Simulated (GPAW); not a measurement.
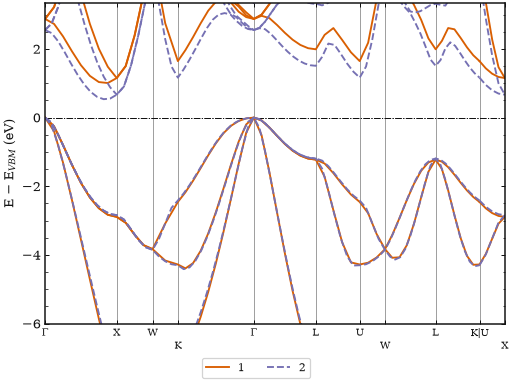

Band structures of diamond-type Si, space group Fd-3m, 2 atoms in the primitive cell (cubic a = 5.444 Å), by two methods on the same cell. Each is counted from its own valence-band top.

> Which curve is which? The methods: C09-vdW, mBEEF.

1 is mBEEF; 2 is C09-vdW. mBEEF gives a gap of 1.01 eV along the path and C09-vdW gives a gap of 0.54 eV along the path.

Settings. mBEEF: GPAW PAW data sets (gpaw-data 1.2.1), no spin polarisation, no spin-orbit coupling, 8×8×8 k mesh, 600 eV cutoff, Fermi-Dirac smearing of 0.05 eV (GPAW 26.7.0). C09-vdW: GPAW PAW data sets (gpaw-data 1.2.1), no spin polarisation, no spin-orbit coupling, 8×8×8 k mesh, 600 eV cutoff, Fermi-Dirac smearing of 0.05 eV (GPAW).

The PAW data sets were made with another functional. LDA, GGA and most meta-GGA functionals understate gaps.

Wall times with 2 atoms in the input: C09-vdW band structure, 28 s; mBEEF band structure, 98 s. They ran on one thread of Arm Neoverse V1. The times give a sense of scale, and aren't a controlled comparison. The hosts were shared with other jobs, which can slow a run.
